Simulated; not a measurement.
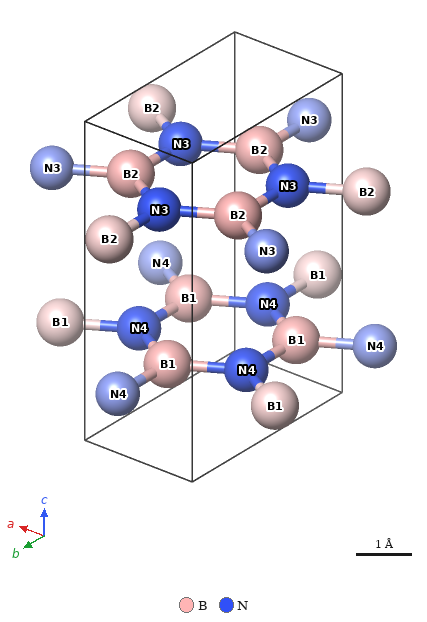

Fig. 1: The structure (ball-and-stick view of the cell 2 times as large as that of the calculation, set on its symmetry axes, seen at an oblique angle; neighbours outside the cell are drawn fainter; atoms are numbered from 1 in the order of the input). An atom can appear more than once, as a periodic image. Near neighbours in the periodic cell (some may lie outside the picture): B has 3 N at 1.45 Å; N has 3 B at 1.45 Å.

## Mending a single-point calculation on BN

System: BN (Cmcm, 4 atoms in the cell).
Method of run A: DFT, PBE, dispersion d3bj, plane waves, PAW, no spin polarisation.

The structure derives from an entry of the Crystallography Open Database. The run did not end well. Text and figures count atoms from 1; the logs count them from 0 in places.

### Input, run A
```yaml
crystal:
  lattice:
    - [2.5064381127, 0.0, 0.0]
    - [-1.2532190564, 2.1706390786, 0.0]
    - [0.0, 0.0, 6.616847452]
  atoms:
    - { symbol: B, position: [0.3056917044, 0.6113834088, 0.25] }
    - { symbol: B, position: [0.6943082956, 0.3886165912, 0.75] }
    - { symbol: "N", position: [0.3609414299, 0.7218828598, 0.75] }
    - { symbol: "N", position: [0.6390585701, 0.2781171402, 0.25] }
basis:
  ecutwfc: 420
kpoints:
  mp_grid: { grid: [12, 12, 4] }
hamiltonian:
  xc: pbe
  dispersion: d3bj
scf:
  occupations: { method: gaussian, width: 0.05 }
  max_iter: 3
output:
  forces: true
  eigenvalues: true
  stress: true
```

Launched with:
```bash
dft run input.yaml --threads 2 --pin off --max-ram 5120MiB --backend cpu --events-out ev --progress --plain --runs-dir out
```

Hardware: 2 threads of Arm Neoverse V1, 24 GiB of memory available, shared host.

### Output, shortened to warnings, some set-up lines, iterations and results (run A)
```
Error: did not converge after 3 iterations: dr2 = 8.40e-6 (threshold 1.00e-7), under the density mixer `msr1`, which `scf.mixing.algorithm: auto` chose by the deck's other keys (type `scf.mixing.algorithm: msr1` to keep it); raise `scf.max_iter`, which need not help a stalled SCF, or adjust the mixing (`scf.mixing`) or, under a smearing, its width (`scf.occupations.width`, in either direction: …
Basis set: ecut = 420 eV, 713 PW (Γ), exchange–correlation on 36×36×90 points (8 copies of the dense FFT grid, shifted against one another)
Symmetry: 8 space group operations
k-points: 129 of 576
Initial density: superposition of atomic densities (neutral atoms: chi_scale 0, normalization atom), corrected by the library's trained network
[...]
SCF iter   1: F=—  HF=-1085.367708 eV  |F-HF|=—  |Δ(HF+E_count)|=         —  Δρ=1.49e-3  dr2=2.08e-4  ethr=1.77e-3  ⟨swp⟩=3.7  Hψ=17500  notcnv=0
SCF iter   2: F=—  HF=-1085.368727 eV  |F-HF|=—  |Δ(HF+E_count)|=   1.02e-3  Δρ=7.28e-4  dr2=3.75e-5  ethr=1.30e-6  ⟨swp⟩=2.5  Hψ=8108  notcnv=0
SCF iter   3: F=—  HF=-1085.369048 eV  |F-HF|=—  |Δ(HF+E_count)|=   3.21e-4  Δρ=3.16e-4  dr2=8.40e-6  ethr=2.34e-7  ⟨swp⟩=2.2  Hψ=7260  notcnv=0
Error: did not converge after 3 iterations: dr2 = 8.40e-6 (threshold 1.00e-7), under the density mixer `msr1`, which `scf.mixing.algorithm: auto` chose by the deck's other keys (type `scf.mixing.algorithm: msr1` to keep it); raise `scf.max_iter`, which need not help a stalled SCF, or adjust the …
```

Diagnose this run and give a change of the input that cures it.

The input was spoiled on purpose: too few SCF iterations. The cap is below what the field needs. The run did not converge: “did not converge after 3 iterations: dr2 = 8.40e-6 (threshold 1.00e-7), under the density mixer `msr1`, which `scf.mixing.algorithm: auto` chose by the deck's other keys (type `scf.mixing.algorithm: msr1` to keep it) …” Its last values aren't those of a finished run. Likely cause: The residual was still falling when the limit of 3 iterations cut the run off.

A run of the same system that converges differs from this input as follows (lines with − go, lines with + come):
```diff
-  max_iter: 3
```

### Output, shortened to warnings, some set-up lines, iterations and results (run B)
```
Basis set: ecut = 420 eV, 713 PW (Γ), exchange–correlation on 36×36×90 points (8 copies of the dense FFT grid, shifted against one another)
Symmetry: 8 space group operations
k-points: 129 of 576
Initial density: superposition of atomic densities (neutral atoms: chi_scale 0, normalization atom), corrected by the library's trained network
[...]
SCF iter   1: F=—  HF=-1085.367673 eV  |F-HF|=—  |Δ(HF+E_count)|=         —  Δρ=1.49e-3  dr2=2.18e-4  ethr=1.77e-3  ⟨swp⟩=6.7  Hψ=9439  notcnv=0
SCF iter   2: F=—  HF=-1085.368729 eV  |F-HF|=—  |Δ(HF+E_count)|=   1.06e-3  Δρ=7.43e-4  dr2=4.28e-5  ethr=1.36e-6  ⟨swp⟩=2.1  Hψ=3567  notcnv=0
SCF iter   3: F=—  HF=-1085.369029 eV  |F-HF|=—  |Δ(HF+E_count)|=   3.00e-4  Δρ=3.49e-4  dr2=8.90e-6  ethr=2.67e-7  ⟨swp⟩=2.0  Hψ=2425  notcnv=0
SCF iter   4: F=-1085.369114 eV  HF=-1085.369114 eV  |F-HF|=2.34e-7  |Δ(HF+E_count)|=   8.44e-5  Δρ=1.85e-5  dr2=4.70e-8  ethr=5.57e-8  ⟨swp⟩=2.0  Hψ=2570  notcnv=0
SCF iter   5: F=-1085.369114 eV  HF=-1085.369114 eV  |F-HF|=9.27e-9  |Δ(HF+E_count)|=   2.55e-7  Δρ=4.17e-6  dr2=3.49e-9  ethr=2.94e-10  ⟨swp⟩=2.0  Hψ=2574  notcnv=0
SCF iter   6: F=-1085.369114 eV  HF=-1085.369114 eV  |F-HF|=1.74e-10  |Δ(HF+E_count)|=   1.11e-8  Δρ=5.57e-7  dr2=6.14e-11  ethr=2.18e-11  ⟨swp⟩=1.2  Hψ=4896  notcnv=0
SCF 1 converged in 6 iterations: F = -1085.369114 eV  dr2 = 6.14e-11
SCF converged after 6 iterations
Free energy (F): -1085.369114 eV
Harris-Foulkes:  -1085.369114 eV  (|F-HF|=1.74e-10)
Internal energy: -1085.369114 eV  (E = F + TS)
E sigma→0 (E₀):  -1085.369114 eV
Fermi energy:    6.845850 eV
--- Per-component energies (eV) ---
  E_band       = -37.507993
  E_kinetic    = 366.656805
  E_local      = -688.973057  (includes V_loc(G=0)·N_el)
  E_nonlocal   = 115.602058
  E_hartree    = 221.819886
  E_xc         = -184.393554
  E_vxc        = -228.773421  (∫ρ·V_xc dr)
  E_paw        = -413.613134  (= ΣΔE_a)
  E_vpaw       = -45.660443  (= ΣTr[D̂ρ^β])
  E_aug_tail   = 0.000197  (compensation charges beyond the density's cutoff)
  E_ewald      = -501.902274
  E_disp       = -0.566041  (pairwise vdW)
  E_smearing   = -0.000000  (= −TS)
  E_closure    = -0.000000  (closes the sum)
  Σ components = -1085.369114   (vs F -1085.369114, Δ=0.00e0)
--- Forces (eV/Å), atoms counted from 1 ---
  atom   1  B     -0.00000000     0.00722347     0.00000000
  atom   2  B      0.00000000    -0.00722347    -0.00000000
  atom   3  N      0.00000000    -0.01949903    -0.00000000
  atom   4  N     -0.00000000     0.01949903     0.00000000
  max |Σ_I F_I| component: 3.47e-18 eV/Å
--- Stress (GPa, compression-positive) ---
       -0.222958      -0.000000       0.000000
       -0.000000       0.109410       0.000000
        0.000000       0.000000       0.128182
  P = ⅓ Tr σ = 0.0049 GPa (0.049 kbar)
```

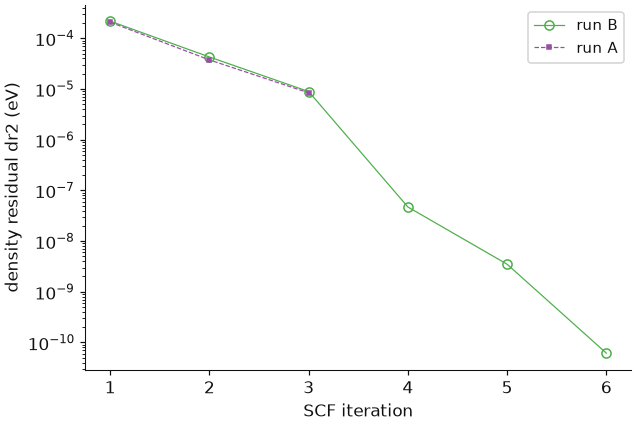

Fig. 2: Convergence of the two runs: density residual dr2 against the SCF iteration. Run B takes 6 iterations in all, and run A stops after 3.

### The two runs side by side

```csv
quantity,run A,run B
outcome,not converged,converged
free energy per atom (eV),–,−271.3423
gap on the mesh (eV),–,4.00
pressure (GPa),–,0.00
volume per atom (Å³),–,9.00
largest force (eV/Å),–,0.019
SCF iterations,–,6
irreducible k-points,–,129
plane waves at Γ,–,713
wall time (shared host),1.6 s,1.7 s
```
